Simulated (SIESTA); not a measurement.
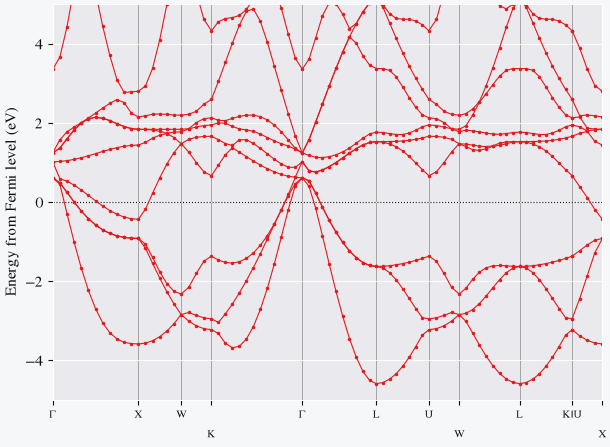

Band structure. Energies are counted from the Fermi level.

Which Bravais lattice do the labels of the path belong to?

Answer. A face-centred cubic lattice: the path Γ–X–W–K–Γ–L–U–W–L–K|U–X runs through the special points of its Brillouin zone.

The material is rocksalt ScBi, space group Fm-3m (No. 225), 2 atoms in the primitive cell; cubic a = 6.024 Å.

Level of theory: LDA, PseudoDojo 0.4 standard (LDA files), no spin polarisation, no spin-orbit coupling, 8×8×8 k mesh, Fermi-Dirac smearing of 0.05 eV; code SIESTA.

Metal, semiconductor or insulator?

Answer. A metal: 4 bands cross the Fermi level along this path.

On which lines of the path do bands cross the Fermi level?

Answer. Bands cross the Fermi level on Γ–X, X–W, K–Γ, Γ–L and U–X, and not on W–K, L–U, U–W, W–L and L–K.

Which levels at W lie nearest to the Fermi level?

Answer. At W the nearest levels lie 2.33 eV below and 1.47 eV above the Fermi level.

The basis of atomic orbitals isn't converged, which shifts gaps and empty levels. Spin-orbit coupling is left out, which matters for Bi. The cell is at −4 GPa in this functional and basis. Bands are joined in order of energy, so crossings between the computed points show as kinks or gaps.

Time and hardware: the LDA band structure behind this (2 atoms in its input) took 1.8 min on one thread of Arm Neoverse N1. Command: `siesta ScBi.fdf > ScBi.out 2>&1`. The host was shared with other jobs, which can slow a run.
